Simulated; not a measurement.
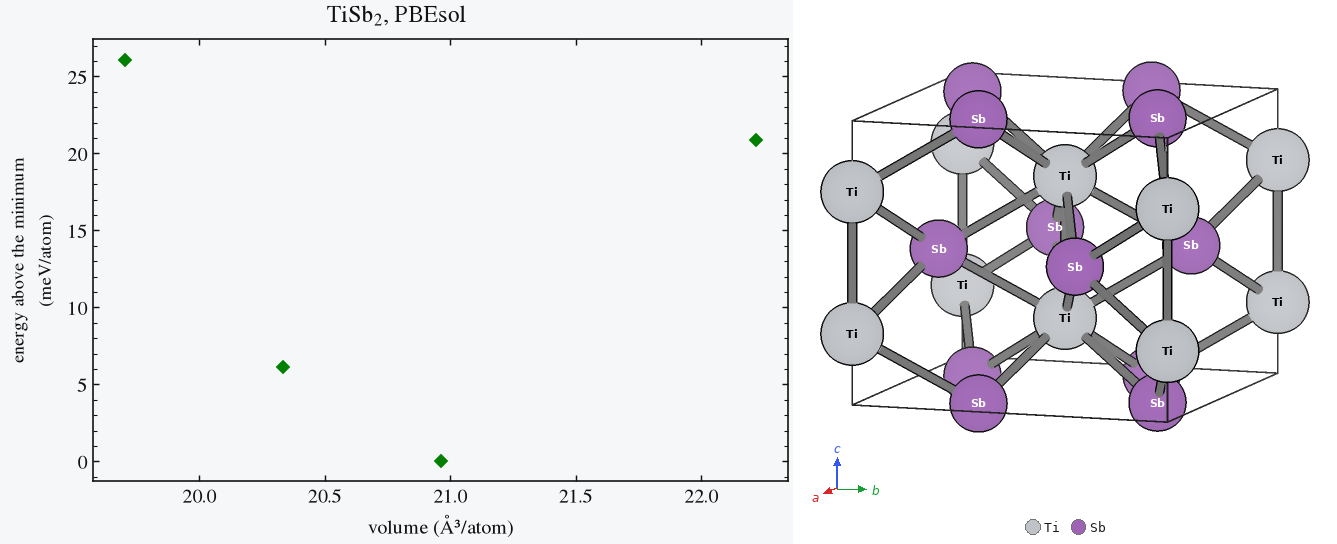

The figure shows the energy above the minimum against volume for TiSb₂, space group I4/mcm (No. 140). The conventional cell is drawn beside the plot.

Cell as given: a = 5.493 Å, b = 5.493 Å, c = 5.493 Å, α = 105.69°, β = 105.69°, γ = 117.32°; 6 atoms.

Computed with an electronic-structure code: third-order Birch-Murnaghan fit to density functional energies at scaled volumes of the given relaxed cell, shape and atoms relaxed at each volume (as far as symmetry leaves them free); energies count from the fitted minimum; plane waves with PAW datasets, Γ-centred k mesh. Level: PBEsol, no spin polarisation.

wave cutoff 420 eV; k mesh 8×8×8; occupations Gaussian; smearing width 0.1 eV.

The point at volume 21.592 Å³/atom is left out of the plot. What does the calculation give there?

| volume (Å³/atom) | energy above the minimum (meV/atom) |
| --- | --- |
| 21.592 | 5.5 |

Time and hardware: 5 of the runs behind this (inputs of 6 atoms) took 49 s to 1.8 min of wall time each (median 98 s), on 1 to 4 threads of Arm Neoverse V1. The hosts were shared, and the program was a development build.
